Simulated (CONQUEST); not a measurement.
## Energy of SnSe along an even scaling of the cell

System: SnSe (Pnma, 8 atoms in the cell).
Method: Kohn-Sham DFT of a periodic cell, PBEsol, PseudoDojo NC PBEsol, no spin polarisation (CONQUEST 1.3).

The 7 runs differ only in the geometry, by an even scaling of the cell at fixed fractional positions. The structure derives from an entry of the Crystallography Open Database.

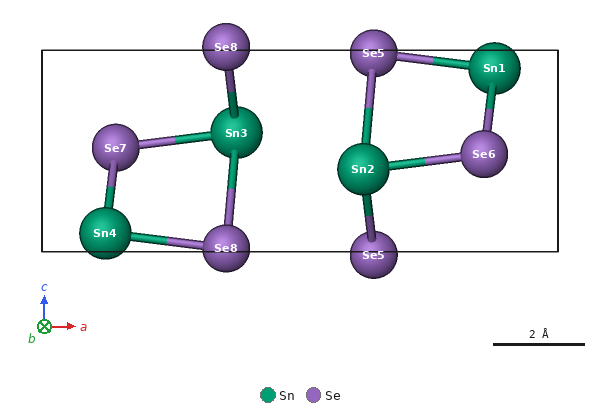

Figure 1. The structure of run 4 (ball-and-stick view of the cell of the calculation, set on other vectors, along the b axis; atoms are numbered from 1 in the order of the input).

### Input of run 4
```
IO.Title SnSe
IO.Coordinates coords.dat
IO.FractionalAtomicCoords T
IO.Iprint 2
IO.Iprint_init 1
General.NumberOfSpecies 2
General.PseudopotentialType hamann
AtomMove.TypeOfRun static
AtomMove.FullStress T
Grid.PointsAlongX 40
Grid.PointsAlongY 48
Grid.PointsAlongZ 108
DM.SolutionMethod diagon
Diag.MPMesh T
Diag.GammaCentred T
Diag.MPMeshX 6
Diag.MPMeshY 6
Diag.MPMeshZ 3
Diag.kT 0.00183747
minE.SCTolerance 1e-6
SC.MaxIters 100
IO.AtomChargeOutput T
%block ChemicalSpeciesLabel
1 118.710 Sn
2 78.960 Se
%endblock
```

Command:
```bash
Conquest
```

Lattice vectors (Å) and fractional positions of run 4:
```
   4.190000    0.000000    0.000000
   0.000000    4.460000    0.000000
   0.000000    0.000000   11.420000
Sn  0.750000  0.909000  0.877000
Sn  0.250000  0.409000  0.623000
Sn  0.750000  0.591000  0.377000
Sn  0.250000  0.091000  0.123000
Se  0.750000  0.984000  0.643000
Se  0.250000  0.484000  0.857000
Se  0.750000  0.516000  0.143000
Se  0.250000  0.016000  0.357000
```

Run 5 has the same physical settings and fractional positions; its lattice vectors (Å) are:
```
   4.217749    0.000000    0.000000
   0.000000    4.489537    0.000000
   0.000000    0.000000   11.495631
```

### Results, with one run withheld

```tsv
run	volume per atom (Å³)	free energy per atom, from the lowest run given (meV)	pressure (GPa)	gap on the mesh (eV)
1	25.076	24.17	4.47	0.50
2	25.609	11.59	3.07	0.49
3	26.143	3.69	1.68	0.49
4	26.676	0.00	0.52	0.50
5	27.210	?	?	?
6	27.743	3.73	−1.57	0.53
7	28.277	10.27	−2.34	0.54
```

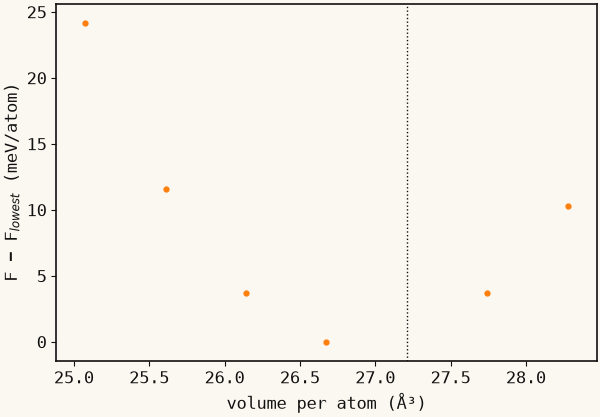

Figure 2. Free energy per atom of the runs given; the dotted line marks run 5.

What should run 5 give?

A cubic polynomial in V^(−2/3) (the Birch–Murnaghan form), fitted to the 6 runs given, misses them by at most 0.03 meV per atom. With x = V^(−2/3) − 0.11237 Å⁻², it reads F = 0.55001 + 1735.4 x + 8.3857e+05 x² + 2.0896e+06 x³ (meV per atom). At run 5 it gives 0.17 meV per atom, and the run itself gives 0.08. The slope of the fit gives a pressure −dF/dV of −0.57 GPa there, and the run prints −0.57 GPa. The fit has its minimum at 26.920 Å³ per atom, where V d²F/dV² gives 54.6 GPa. Cell shape and fractional positions are held, so this is the stiffness under even scaling; the relaxed bulk modulus wasn't computed and can be far lower in a crystal of layers, chains or molecules like this one. The gap on the mesh lies between 0.49 eV (run 2) and 0.54 eV (run 7); run 5 has 0.51 eV. These are gaps of this functional on this mesh, which can miss the band edges; they aren't the measured gap.

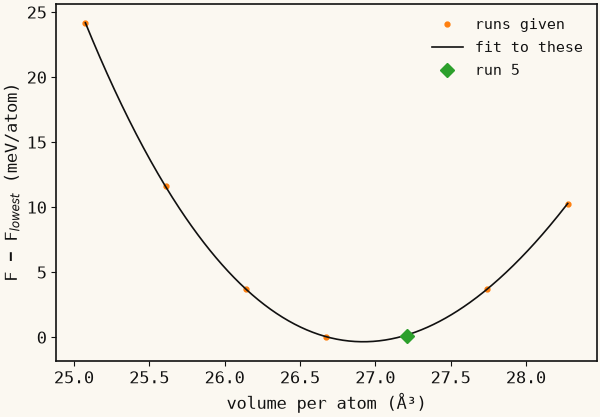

Figure 3. The fit and the withheld run.

### Some lines of the output (run 5)
```
[...]
          DFT Total Energy                 :      -798.983056202045191 Ha
          Free Energy (E-TS)               :      -798.988032640195684 Ha
          DFT Total Energy                 :      -798.987180101893046 Ha
          Free Energy (E-TS)               :      -798.987599021410460 Ha
          DFT Total Energy                 :      -798.987519647362433 Ha
          Free Energy (E-TS)               :      -798.987579220669318 Ha
          DFT Total Energy                 :      -798.987549648299478 Ha
          Free Energy (E-TS)               :      -798.987571137953864 Ha
          DFT Total Energy                 :      -798.987565808349700 Ha
          Free Energy (E-TS)               :      -798.987571200734806 Ha
          DFT Total Energy                 :      -798.987566021006728 Ha
      | Free Energy as E-TS      =      -798.987571200734806 Ha
      |* DFT total energy        =      -798.987566021006728 Ha
    force: Average pressure:     -0.57491823 GPa
```

Notes: With a small basis of atomic orbitals these values can differ much from converged plane-wave results.

Cost: 7 timed runs behind this (PBEsol equation of state) took 69 to 78 s of wall time each (median 72 s), on one thread of Intel Xeon 6975P-C (Granite Rapids). The hosts were shared with other jobs, which can slow a run.
